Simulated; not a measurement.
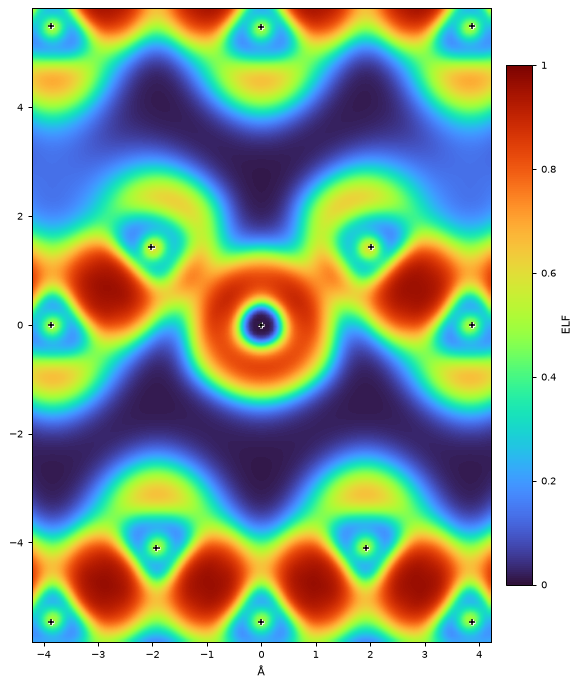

The ELF on a plane through atoms (crosses mark nuclei in the plane).

The calculation used DFT PBE, scalar-relativistic, plane waves, PAW.

Candidates:
A. Si₁₅S (cell with a defect), a = 7.74 Å, b = 7.74 Å, c = 7.74 Å, α = 60.00°, β = 60.00°, γ = 60.00°. 
B. Pb, a = 5.04 Å, b = 5.04 Å, c = 5.04 Å, α = 90.00°, β = 90.00°, γ = 90.00°. Space group Fm-3m.
C. TiGa₁₅P₁₆ (cell charge +1, with a compensating background) (cell with a defect), a = 9.54 Å, b = 9.54 Å, c = 9.54 Å, α = 109.47°, β = 109.47°, γ = 109.47°. The program warned that a starting moment wasn't kept; spin-polarised, but the moments vanished.

> Which candidate gave the map?

Candidate A: Si₁₅S on the (101̄) plane of the calculation cell, which holds S and Si. Si–Si (2.34 Å): the ELF peaks at about 0.95 between the atoms; a shared electron pair. Si–S (2.47 Å): the ELF peaks at about 0.90 between the atoms: a covalent bond.

Wall-clock times: PBE cell relaxation, 8.3 s on one thread; PBE relaxation (2 runs, 16 to 32 atoms), 19 to 62 s each on 2 to 8 threads. They ran on Arm Neoverse V1 or Arm Neoverse V2. Each time covers all that its run computed. The hosts were shared, and the program was a development build.
